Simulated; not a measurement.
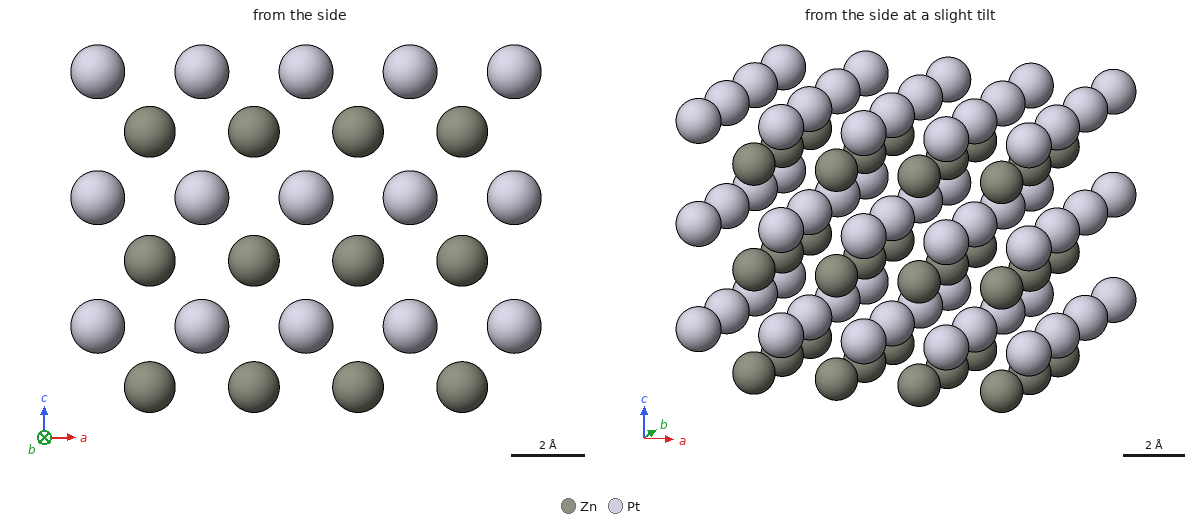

A spheres-only picture of a periodic slab, seen from the side and from the side at a slight tilt. The surface normal points up in side views; the vacuum is left out. 4×3 cells are drawn in the plane, with atoms at the edges repeated.

The cell holds 3 Zn, 3 Pt. The slab was cut from bulk ZnPt (P4/mmm).

Q: Are the two faces alike, and what ends them?

A: The top face ends in Pt, the bottom face in Zn. The faces differ, so the slab can carry a dipole.

Q: What is the slab's thickness, atom centre to atom centre?

A: About 9 Å from the lowest to the highest atom.

Q: State the number of planes and their content from above.

A: Six planes: Pt / Zn / Pt / Zn / Pt / Zn.

Q: Index the surface.

A: (0 0 1).

Calculation details: unnamed code, DFT PBE, scalar-relativistic, plane waves, PAW; wavefunction cutoff 420 eV, a 12×12×1 sampling of the Brillouin zone, Gaussian smearing of 0.1 eV, no spin polarisation.

Q: How much energy takes an electron from the Fermi level to the vacuum on each side?

A: 5.51 eV at the top and 3.95 eV at the bottom.

The initial geometry was a structure as deposited in the Crystallography Open Database, from which, or from its relaxed cell, a slab was cut. The atoms were relaxed in a fixed cell with DFT PBE, scalar-relativistic, plane waves, PAW.

The PBE relaxation behind this (6 atoms in its input) took 21 s of wall time on 2 threads of AMD EPYC 9B45 (Zen 5), with a peak memory of 0.72 GiB. Launch command: `dft run input.yaml --threads 2 --pin off --max-ram 5632MiB --backend cpu --events-out ev --progress --plain --runs-dir out`. The host was shared, so the time is rough. The program was a development build.
